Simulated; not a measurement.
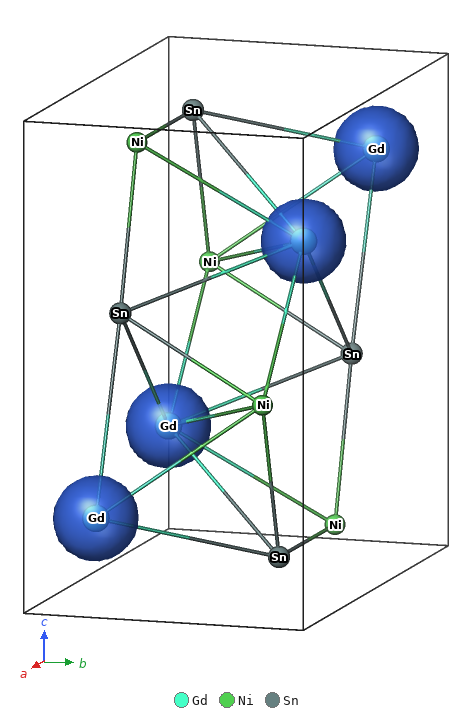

Figure 1: GdNiSn. Isosurfaces of the spin density (up minus down) at +1.5 (blue) and −1.5 e/Å³ (red), seen slightly off an axis. Sticks mark near contacts.

Space group Pnma; spin-polarised.

Method: DFT PBE, scalar-relativistic, plane waves, PAW.

Core electrons are frozen (PAW), and the valence fields are smoothed inside the atomic spheres.

```
Gd Ni Sn
1.0
     7.25140    0.00000    0.00000
     0.00000    4.51423    0.00000
     0.00000    0.00000    7.69572
Gd Ni Sn
4 4 4
Direct
  0.51631 0.75000 0.69908
  0.01631 0.75000 0.80092
  0.98369 0.25000 0.19908
  0.48369 0.25000 0.30092
  0.20090 0.25000 0.58570
  0.70090 0.25000 0.91430
  0.29910 0.75000 0.08570
  0.79910 0.75000 0.41430
  0.81474 0.25000 0.58640
  0.31474 0.25000 0.91360
  0.68526 0.75000 0.08640
  0.18526 0.75000 0.41360
```

> Where is the spin, and how is it ordered?

The largest spin moments sit on Gd: +7.0 μB (×4) in one cell of 12 atoms: parallel moments (a ferromagnetic arrangement) in this solution. The cell of the calculation (12 atoms) carries 28.4 μB of net spin moment. Only one sign reaches the isovalue.

Run time: a run of the PBE cell relaxation behind this (12 atoms in its input) needed 4.7 min (wall time) on 8 threads of AMD EPYC 7R43 (Zen 3), with a peak memory of 3.5 GiB. Command: `dft run input.yaml --threads 8 --pin off --max-ram 14336MiB --backend cpu --events-out ev --progress --plain --runs-dir out`. The host was shared with other jobs. The program was a development build.
